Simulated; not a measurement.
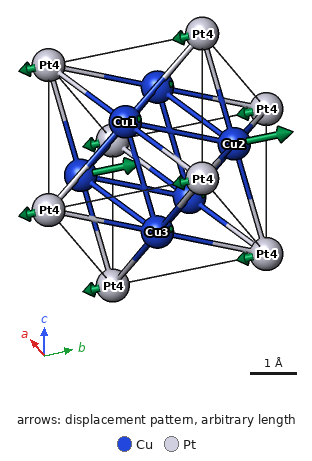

The lowest optical mode of solid Cu$_{3}$Pt, space group Pm-3m (No. 221), at the zone centre. Displacements are drawn as green arrows; their common scale and sign are arbitrary. Style: ball-and-stick. Shown: the cell of the calculation, from a free direction.

All numbers below come from an electronic-structure code, DFT PBEsol, scalar-relativistic, plane waves, PAW.

Input file:
```yaml
crystal:
  lattice:
    - [3.6673249055, 0.0, 0.0]
    - [0.0, 3.6673249055, 0.0]
    - [0.0, 0.0, 3.6673249055]
  atoms:
    - { symbol: Cu, position: [0.0, 0.5, 0.5] }
    - { symbol: Cu, position: [0.5, 0.0, 0.5] }
    - { symbol: Cu, position: [0.5, 0.5, 0.0] }
    - { symbol: Pt, position: [0.0, 0.0, 0.0] }
basis:
  ecutwfc: 420
kpoints:
  mp_grid: { grid: [12, 12, 12] }
hamiltonian:
  xc: pbesol
scf:
  occupations: { method: fermi_dirac, width: 0.15 }
output:
  eigenvalues: true
phonons:
  method: dfpt
  eigenvectors: true
```

Run as
```bash
dft run input.yaml --threads 1 --pin off --max-ram 3072MiB --backend cpu --events-out ev --progress --plain --runs-dir out
```

The frequencies depend somewhat on the k-mesh and the smearing.

### Is this crystal at a minimum with respect to the drawn distortion?

Yes: this softest mode has a real frequency, and so have all others here. That speaks for this wave vector alone: the rest of the zone wasn't checked in this run. This is the T₁u mode (triply degenerate; one member of the set is drawn) at 4.28 THz, the lowest optical level, infrared-active by symmetry. All motion is along b; the kinetic energy is shared as Cu 69 %, Pt 31 %. The crystal is a metal, so free carriers screen the infrared response.

A run of the PBEsol phonon calculation behind this needed 7.9 min on one thread of Arm Neoverse V2, with a peak memory of 2 GiB. The host was shared with other jobs. The program was a development build.
